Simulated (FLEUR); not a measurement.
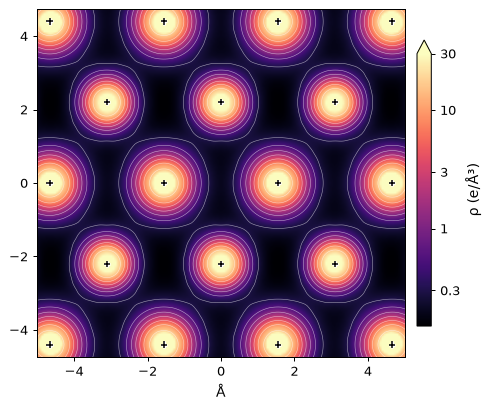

The total electron density on a plane through atoms (crosses mark nuclei in the plane).

Computed with Kohn-Sham DFT of a periodic cell, PBE, all-electron (FLEUR).

Candidates:
A. AlN, a = 4.37 Å, b = 4.37 Å, c = 4.37 Å, α = 90.00°, β = 90.00°, γ = 90.00°. Space group F-43m; a cell that goes back to a database of computed crystals (as listed there, or changed since), not necessarily the ambient phase.
B. Au, a = 4.07 Å, b = 4.07 Å, c = 4.07 Å, α = 90.00°, β = 90.00°, γ = 90.00°. Space group Fm-3m.
C. MnPd, a = 3.11 Å, b = 3.11 Å, c = 3.11 Å, α = 90.00°, β = 90.00°, γ = 90.00°. Space group Pm-3m; a cell that goes back to a database of computed crystals (as listed there, or changed since), not necessarily the ambient phase; spin-polarised.

Q: Which system is this?

A: Candidate C: MnPd on the (11̄0) plane of the conventional cell, which holds Pd and Mn. Mn–Pd (2.69 Å): ρ at the midpoint is about 0.29 e/Å³.

Time and hardware: 3 timed runs behind this (PBE single point) needed 2.7 to 91 s of wall time each, on 1 to 2 threads of AMD EPYC 9R45 (Zen 5) or Intel Xeon 6975P-C (Granite Rapids). Launch command: `inpgen -f crystal.txt -profile fastHighL; fleur`. The hosts were shared, so the times are rough.
